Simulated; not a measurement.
**Geometry relaxation of WS$_{2}$ (part 1 of 2)**

System: WS$_{2}$ (slab, 6 atoms in the cell).
Method: DFT PBE+D3(BJ), scalar-relativistic, plane waves, PAW, no spin polarisation.

The structure derives from an entry of the Crystallography Open Database.

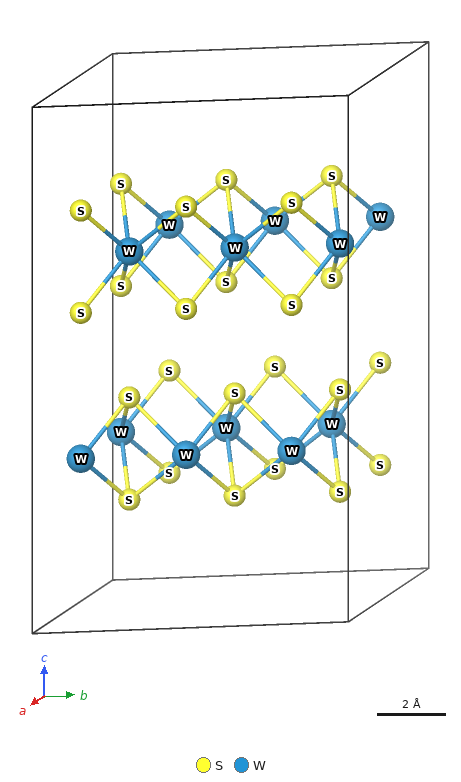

**Figure 1.** The structure as given in the input (ball-and-stick view of the 2 × 3 repeat of the cell, with the vacuum cut short, seen slightly off an axis). Near neighbours in the crystal (not all of them lie inside the picture): S has 3 W at 2.41 Å; W has 6 S at 2.41 Å.

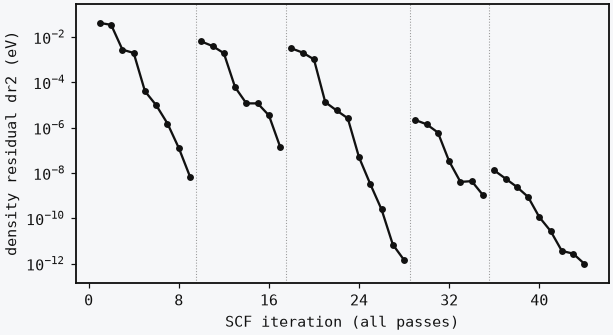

**Figure 2.** Convergence of the self-consistent field: density residual dr2 against the SCF iteration. The dotted lines part the SCF passes of the relaxation: geometry steps, rejected trials and re-solves on a re-selected basis. The 5 passes take 7 to 11 iterations each, 44 in all.

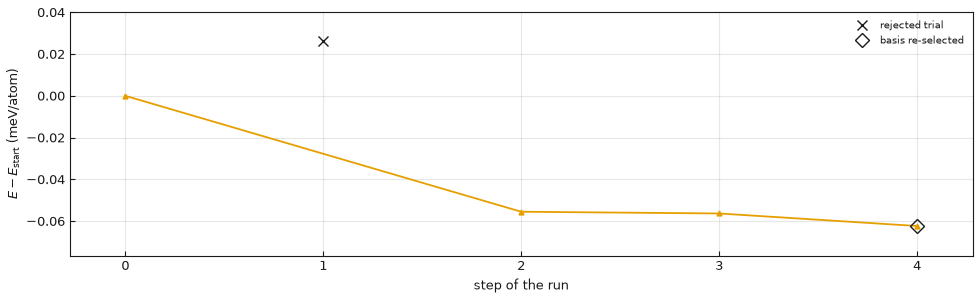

**Figure 3.** Progress of the relaxation, step by step (the first geometry is step 0 here and step 1 in the log). The largest moves relative to the cell, 0.007 Å, are those of S1 and S6. Largest moves by element: S 0.007 Å, W 0.006 Å. The energy falls by 0.1 meV per atom in 3 geometry steps. The largest force component goes from 0.05 to 0.0021 eV/Å. The line search rejected the trial step at point 1 (counted from 0) and went back. A last SCF at the same geometry on a re-selected plane-wave basis shifts the energy by next to nothing (0.0 meV per atom). (Atoms are counted from 1 in the order of the input.)

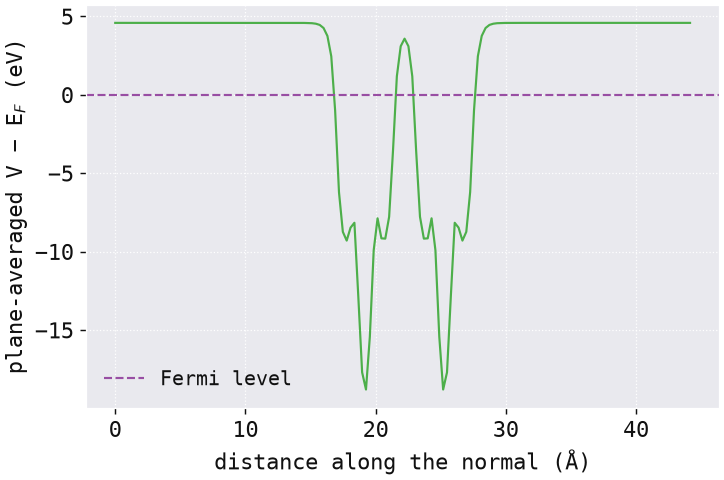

**Figure 4.** Plane average of the electrostatic potential energy of an electron across the cell, from the Fermi level. The vacuum level lies 4.59 eV above the Fermi level.

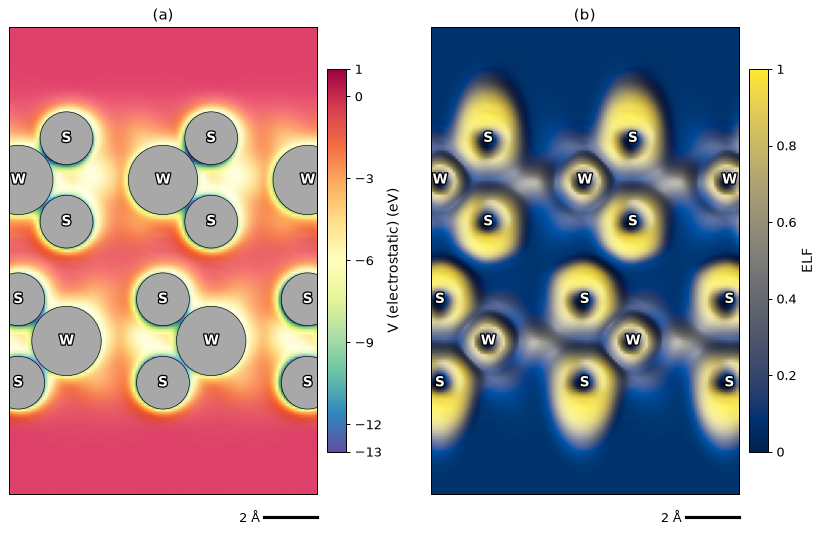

**Figure 5.** (a) electrostatic potential (local pseudopotential plus Hartree) felt by an electron; (b) ELF on the (110) plane of the calculation cell, a cut from vacuum to vacuum. Grey discs, where drawn, cover atomic cores. The section cuts through S and W sites. W–S (2.41 Å): the ELF is about 0.50 at the midpoint. The strong features right at W lie inside the PAW spheres (semicore, d or f shells) and say nothing about bonding. The plotted fields are those of the smooth pseudo-waves, so they aren't physical inside the PAW spheres.

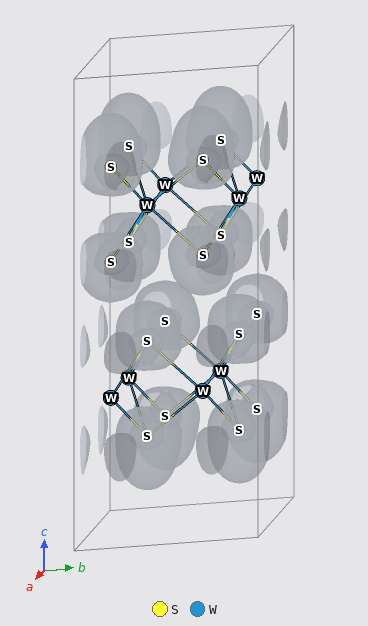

**Figure 6.** Isosurface of the ELF at 0.7 (grey), seen slightly off an axis. Only the valence region is drawn (cores and ρ < 0.01 e/Å³ removed). Sticks mark near contacts. Counts are for one cell; the picture repeats the cell along the surface. Along the contacts the grid gives the following. W–S (2.41 Å): the ELF is about 0.50 at the midpoint.

These pictures come from the run below.

Input:
```yaml
crystal:
  lattice:
    - [3.1537893005, 0.0, 0.0]
    - [-1.5768946503, 2.7312616524, 0.0]
    - [0.0, 0.0, 44.4429311974]
  atoms:
    - { symbol: S, position: [0.3333333333, 0.6666666667, 0.3962549797] }
    - { symbol: W, position: [0.6666666667, 0.3333333333, 0.4316916572] }
    - { symbol: S, position: [0.3333333333, 0.6666666667, 0.4671283347] }
    - { symbol: S, position: [0.6666666667, 0.3333333333, 0.5328716653] }
    - { symbol: W, position: [0.3333333333, 0.6666666667, 0.5683083428] }
    - { symbol: S, position: [0.6666666667, 0.3333333333, 0.6037450203] }
  periodic: [true, true, false]
basis:
  ecutwfc: 420
kpoints:
  mp_grid: { grid: [12, 12, 1] }
hamiltonian:
  xc: pbe
  dispersion: d3bj
scf:
  occupations: { method: gaussian, width: 0.02 }
output:
  forces: true
  stress: true
  eigenvalues: true
  write_density: true
  write_potential: true
  elf: true
  volumetric_format: npy
relax:
  adjacent_minimum: "off"
  f_tol: 0.005
  max_steps: 80
  cell: { stress_2d_tol: 0.02 }
```

Command:
```bash
dft run input.yaml --threads 1 --pin off --max-ram 2560MiB --backend cpu --events-out ev --progress --plain --runs-dir out
```

Log:
```
Engine: dft, aarch64-unknown-linux-gnu
Pseudopotentials: kind: paw
Pseudopotential: S, paw, valence charge 6, recommended cutoff 420 eV (normal), S.paw
Pseudopotential: W, paw, valence charge 14, recommended cutoff 420 eV (normal), W.paw
Functional definition: PBE
  parameter kappa = 0.804
  parameter beta = 0.06672455060314922
  exchange = pbe_x(kappa = kappa, mu = beta*pi^2/3)
  correlation = pbe_c(beta = beta)
Crystal: 6 atoms, lattice volume = 382.824 Å³
Basis set: ecut = 420 eV, 7397 PW (Γ), exchange–correlation on 48×48×600 points (8 copies of the dense FFT grid, shifted against one another)
Bands: 32, of which v1, the nominal top of the filled ones, is band 26 counted from 1 (25 counted from 0)
Symmetry: 12 space group operations
Space group: P-3m1 (ITA 164), of the structure as read, at distance tolerance 7.3e-5 Å
k-points: 19 of 144
Non-local potential: S, projectors of the file, l = 0: 2, l = 1: 2, l = 2: 2
Non-local potential: W, projectors of the file, l = 0: 3, l = 1: 2, l = 2: 2, l = 3: 1
PAW form: soft (Blöchl's): semilocal exchange-correlation on the pseudo side does not see the compensation charge
PAW one-centre angular grid: S, 110 points (default); XC on 64 Gauss nodes
PAW one-centre angular grid: W, 590 points (default); XC on 64 Gauss nodes
Initial density: superposition of atomic densities (neutral atoms: chi_scale 0, normalization atom), corrected by the library's trained network
Initial wavefunctions: pseudopotential atomic-orbital guess
Functional: x = pbe(κ = 0.804, μ = 0.2195149727645171), c = pbe(β = 0.06672455060314922)
SCF iter   1: F=—  HF=-24384.992082 eV  |F-HF|=—  |Δ(HF+E_count)|=         —  Δρ=2.93e-3  dr2=4.17e-2  ethr=1.77e-3  ⟨swp⟩=14.2  Hψ=4632  notcnv=0
preconditioner: auto → Resta (q_TF=auto, 1.956 Å⁻¹)  ε∞=2.8  [insulator: Δε(μ)=1.332 eV  Ē_g=8.418 eV  σ=0.020 eV  W_gap=1.00  n_scr=26 (ndim 8)  ℏωp=11.4 eV  f_vac=0.709  D(μ)=0.00/eV (n_scr^D=0)  ε∞_Penn≈2.8  vacuum switching on, ρ_ref=5.1e-3 e/Å³]
SCF iter   2: F=—  HF=-24385.001845 eV  |F-HF|=—  |Δ(HF+E_count)|=   9.76e-3  Δρ=1.81e-3  dr2=3.45e-2  ethr=8.02e-5  ⟨swp⟩=4.8  Hψ=1851  notcnv=0  defer=24
SCF iter   3: F=—  HF=-24385.000287 eV  |F-HF|=—  |Δ(HF+E_count)|=   1.56e-3  Δρ=1.17e-3  dr2=2.77e-3  ethr=6.63e-5  ⟨swp⟩=3.5  Hψ=1077  notcnv=0  defer=24
SCF iter   4: F=—  HF=-24385.003756 eV  |F-HF|=—  |Δ(HF+E_count)|=   3.47e-3  Δρ=4.84e-4  dr2=1.98e-3  ethr=5.33e-6  ⟨swp⟩=3.7  Hψ=1499  notcnv=0  defer=24
SCF iter   5: F=—  HF=-24385.003787 eV  |F-HF|=—  |Δ(HF+E_count)|=   3.13e-5  Δρ=9.62e-5  dr2=4.05e-5  ethr=3.81e-6  ⟨swp⟩=2.3  Hψ=848  notcnv=0  defer=24
SCF iter   6: F=—  HF=-24385.003669 eV  |F-HF|=—  |Δ(HF+E_count)|=   1.18e-4  Δρ=4.27e-5  dr2=9.73e-6  ethr=7.79e-8  ⟨swp⟩=3.1  Hψ=1416  notcnv=0  defer=24
SCF iter   7: F=—  HF=-24385.003672 eV  |F-HF|=—  |Δ(HF+E_count)|=   2.81e-6  Δρ=1.29e-5  dr2=1.52e-6  ethr=1.87e-8  ⟨swp⟩=3.4  Hψ=1206  notcnv=0  defer=24
SCF iter   8: F=—  HF=-24385.003672 eV  |F-HF|=—  |Δ(HF+E_count)|=   3.02e-7  Δρ=4.97e-6  dr2=1.28e-7  ethr=2.92e-9  ⟨swp⟩=2.9  Hψ=1201  notcnv=0  defer=24
SCF iter   9: F=-24385.003672 eV  HF=-24385.003672 eV  |F-HF|=2.66e-9  |Δ(HF+E_count)|=   2.87e-8  Δρ=1.40e-6  dr2=6.87e-9  ethr=1.92e-10  ⟨swp⟩=25.7  Hψ=7659  notcnv=0
SCF 1 converged in 9 iterations: F = -24385.003672 eV  dr2 = 6.87e-9
  greatest PAW one-centre occupation: 1.000 electrons in one spin orbital (limit 2), on the W atom at site 4 (counted from 0), in its partial waves of l = 0
relax step   1: F+E_penalty+E_count = -24385.00367191 eV  Δ(F+E_penalty+E_count) = +0.000e0 eV  max|allowed force component| = 4.969e-2 eV/Å  Δτ_max = 0.0000 Å  P = +0.500 N/m  Ω = 382.824 Å³  fix = [c, alpha, beta]  reactions: c +0.000 N/m  (9 SCF iters, dr2 threshold 1.00e-7 eV, accepted)
Crystal: 6 atoms, lattice volume = 384.077 Å³
Basis set: ecut = 420 eV, 7409 PW (Γ), exchange–correlation on 48×48×600 points (8 copies of the dense FFT grid, shifted against one another)
Initial density: handed on by an earlier stage of this run
Initial wavefunctions: those handed on with the density
iter 1 solved again at ethr=1.23e-5 eV; its pass at ethr=3.10e-3 eV (dr2=6.40e-3 eV) is discarded
SCF iter   1: F=—  HF=-24385.004380 eV  |F-HF|=—  |Δ(HF+E_count)|=         —  Δρ=1.45e-3  dr2=6.35e-3  ethr=1.23e-5  ⟨swp⟩=4.3  Hψ=4621  notcnv=0
preconditioner: auto → Resta (q_TF=auto, 1.955 Å⁻¹)  ε∞=2.8  [insulator: Δε(μ)=1.379 eV  Ē_g=8.423 eV  σ=0.020 eV  W_gap=1.00  n_scr=26 (ndim 8)  ℏωp=11.4 eV  f_vac=0.708  D(μ)=0.00/eV (n_scr^D=0)  ε∞_Penn≈2.8  vacuum switching on, ρ_ref=5.1e-3 e/Å³]
SCF iter   2: F=—  HF=-24385.004011 eV  |F-HF|=—  |Δ(HF+E_count)|=   3.68e-4  Δρ=6.83e-4  dr2=3.99e-3  ethr=1.22e-5  ⟨swp⟩=2.9  Hψ=937  notcnv=0  defer=4
SCF iter   3: F=—  HF=-24385.003817 eV  |F-HF|=—  |Δ(HF+E_count)|=   1.94e-4  Δρ=5.26e-4  dr2=1.94e-3  ethr=7.67e-6  ⟨swp⟩=3.6  Hψ=969  notcnv=0  defer=4
SCF iter   4: F=—  HF=-24385.003704 eV  |F-HF|=—  |Δ(HF+E_count)|=   1.14e-4  Δρ=1.05e-4  dr2=6.08e-5  ethr=3.73e-6  ⟨swp⟩=3.7  Hψ=1153  notcnv=0  defer=1
SCF iter   5: F=—  HF=-24385.003516 eV  |F-HF|=—  |Δ(HF+E_count)|=   1.88e-4  Δρ=6.22e-5  dr2=1.18e-5  ethr=1.17e-7  ⟨swp⟩=3.8  Hψ=1464  notcnv=0
SCF iter   6: F=—  HF=-24385.003519 eV  |F-HF|=—  |Δ(HF+E_count)|=   3.38e-6  Δρ=4.46e-5  dr2=1.18e-5  ethr=2.27e-8  ⟨swp⟩=3.2  Hψ=1393  notcnv=0
SCF iter   7: F=—  HF=-24385.003516 eV  |F-HF|=—  |Δ(HF+E_count)|=   2.91e-6  Δρ=2.47e-5  dr2=3.49e-6  ethr=2.27e-8  ⟨swp⟩=2.5  Hψ=1123  notcnv=0
SCF iter   8: F=-24385.003515 eV  HF=-24385.003515 eV  |F-HF|=1.13e-7  |Δ(HF+E_count)|=   9.80e-7  Δρ=4.48e-6  dr2=1.42e-7  ethr=3.26e-10  ⟨swp⟩=19.4  Hψ=8213  notcnv=0
SCF 2 converged in 8 iterations: F = -24385.003515 eV  dr2 = 1.42e-7
relax step   2: F+E_penalty+E_count = -24385.00351520 eV  Δ(F+E_penalty+E_count) = +1.567e-4 eV  max|allowed force component| = 2.505e-2 eV/Å  Δτ_max = 0.0250 Å  P = -0.229 N/m  Ω = 384.077 Å³  energy of the carried Pulay correction = -6.243e-5 eV  fix = [c, alpha, beta]  (8 SCF iters, dr2 threshold 1.69e-7 eV, rejected (line search))
Crystal: 6 atoms, lattice volume = 383.609 Å³
iter 1 solved again at ethr=5.99e-6 eV; its pass at ethr=3.10e-3 eV (dr2=3.12e-3 eV) is discarded
SCF iter   1: F=—  HF=-24385.004479 eV  |F-HF|=—  |Δ(HF+E_count)|=         —  Δρ=1.04e-3  dr2=3.15e-3  ethr=5.99e-6  ⟨swp⟩=4.5  Hψ=4589  notcnv=0
preconditioner: auto → Resta (q_TF=auto, 1.955 Å⁻¹)  ε∞=2.8  [insulator: Δε(μ)=1.356 eV  Ē_g=8.428 eV  σ=0.020 eV  W_gap=1.00  n_scr=26 (ndim 8)  ℏωp=11.4 eV  f_vac=0.710  D(μ)=0.00/eV (n_scr^D=0)  ε∞_Penn≈2.8  vacuum switching on, ρ_ref=5.2e-3 e/Å³]
SCF iter   2: F=—  HF=-24385.004310 eV  |F-HF|=—  |Δ(HF+E_count)|=   1.69e-4  Δρ=4.87e-4  dr2=2.05e-3  ethr=5.99e-6  ⟨swp⟩=2.4  Hψ=793  notcnv=0  defer=4
SCF iter   3: F=—  HF=-24385.004208 eV  |F-HF|=—  |Δ(HF+E_count)|=   1.02e-4  Δρ=3.78e-4  dr2=1.03e-3  ethr=3.94e-6  ⟨swp⟩=3.2  Hψ=865  notcnv=0  defer=2
SCF iter   4: F=—  HF=-24385.004147 eV  |F-HF|=—  |Δ(HF+E_count)|=   6.08e-5  Δρ=6.08e-5  dr2=1.34e-5  ethr=1.98e-6  ⟨swp⟩=3.4  Hψ=1110  notcnv=0
SCF iter   5: F=—  HF=-24385.004231 eV  |F-HF|=—  |Δ(HF+E_count)|=   8.37e-5  Δρ=2.97e-5  dr2=5.78e-6  ethr=2.58e-8  ⟨swp⟩=4.1  Hψ=1601  notcnv=0
SCF iter   6: F=—  HF=-24385.004234 eV  |F-HF|=—  |Δ(HF+E_count)|=   3.46e-6  Δρ=2.31e-5  dr2=2.60e-6  ethr=1.11e-8  ⟨swp⟩=2.6  Hψ=1171  notcnv=0
SCF iter   7: F=—  HF=-24385.004005 eV  |F-HF|=—  |Δ(HF+E_count)|=   2.29e-4  Δρ=3.33e-6  dr2=4.92e-8  ethr=5.00e-9  ⟨swp⟩=3.3  Hψ=1321  notcnv=0
SCF iter   8: F=—  HF=-24385.004005 eV  |F-HF|=—  |Δ(HF+E_count)|=   3.80e-9  Δρ=7.27e-7  dr2=3.23e-9  ethr=9.46e-11  ⟨swp⟩=3.8  Hψ=1528  notcnv=0
SCF iter   9: F=—  HF=-24385.004005 eV  |F-HF|=—  |Δ(HF+E_count)|=   3.86e-9  Δρ=2.15e-7  dr2=2.45e-10  ethr=6.21e-12  ⟨swp⟩=3.4  Hψ=1297  notcnv=0
SCF iter  10: F=—  HF=-24385.004005 eV  |F-HF|=—  |Δ(HF+E_count)|=  6.91e-11  Δρ=4.45e-8  dr2=6.92e-12  ethr=1.00e-12  ⟨swp⟩=2.9  Hψ=1154  notcnv=0
SCF iter  11: F=-24385.004005 eV  HF=-24385.004005 eV  |F-HF|=7.28e-12  |Δ(HF+E_count)|=  3.17e-10  Δρ=1.33e-8  dr2=1.44e-12  ethr=1.00e-12  ⟨swp⟩=13.3  Hψ=4697  notcnv=0
SCF 3 converged in 11 iterations: F = -24385.004005 eV  dr2 = 1.44e-12
relax step   3: F+E_penalty+E_count = -24385.00400529 eV  Δ(F+E_penalty+E_count) = -3.334e-4 eV  max|allowed force component| = 6.456e-3 eV/Å  Δτ_max = 0.0074 Å  P = +0.001 N/m  Ω = 383.609 Å³  energy of the carried Pulay correction = -3.915e-5 eV  fix = [c, alpha, beta]  reactions: c +0.000 N/m  (11 SCF iters, accepted)
Crystal: 6 atoms, lattice volume = 383.588 Å³
iter 1 solved again at ethr=4.14e-9 eV; its pass at ethr=3.10e-3 eV (dr2=2.16e-6 eV) is discarded
```

A run of the PBE+D3(BJ) cell relaxation behind this (6 atoms in its input) needed 1.9 min of wall time on one thread of Arm Neoverse V1, with a peak memory of 0.63 GiB. The host was shared with other jobs. The program was a development build.
